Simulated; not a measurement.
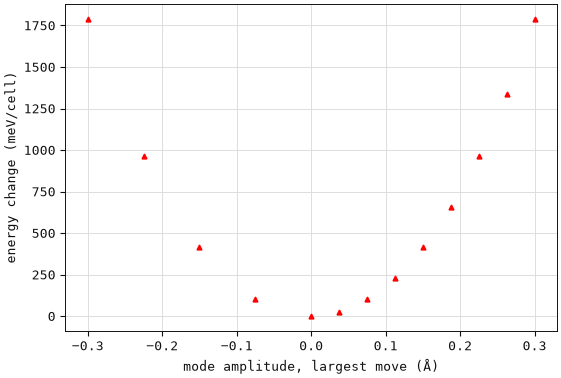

Plotted: energy change against mode amplitude for GaN, space group F-43m (No. 216).

The given structure:
```xyz
4
Lattice="0.0000 -2.2535 -2.2535 -2.2535 0.0000 -2.2535 2.2535 2.2535 -4.5070" Properties=species:S:1:pos:R:3 pbc="T T T"
Ga    0.0000    0.0000   -4.5070
Ga    0.0000    0.0000    0.0000
N     1.1268    1.1268   -5.6338
N    -1.1268   -1.1268   -5.6338
```

Displacement pattern for amplitude 1 (x, y, z for each atom, in the order of the cell):
```csv
atom,x,y,z
Ga1,-0.14,-0.14,0.00
Ga2,-0.14,-0.14,0.00
N3,0.71,0.71,0.00
N4,0.71,0.71,0.00
```

Calculation: a normal mode of the cell frozen into a crystal at growing amplitude, by plane-wave density functional theory with PAW datasets, free energies less that of the undisturbed cell; scalar-relativistic. Level: PBE, no spin polarisation.

- wave cutoff: 420 eV
- k mesh: 12×12×10
- occupations: Gaussian
- smearing width: 0.05 eV
- k shift: (0, 0, 0) (mesh steps)
- start: as given

The points at mode amplitude −0.225, −0.075, 0.15 and 0.3 follow from computed ones by symmetry.

Is the given structure stable along this path?

Answer. Yes: the energy rises on both sides of the starting structure, which is therefore a minimum along this path.

What does the calculation give for the harmonic force constant k (E = k x²/2 near the start)?

Answer. 35.8 eV/Å².

What does the calculation give for the phonon wavenumber?

Answer. 538 cm⁻¹.

Limits of the calculation: reference crystal is not relaxed.

Run times: 9 of the runs behind this (PBE single point; inputs of 4 atoms) needed 7.4 to 12 s of wall time each (median 7.8 s), on 2 threads of Intel Xeon 6975P-C (Granite Rapids). Launch command: `dft run input.yaml --threads 2 --pin off --max-ram 5120MiB --backend cpu --events-out ev --progress --plain --runs-dir out`. The hosts were shared, and the program was a development build.
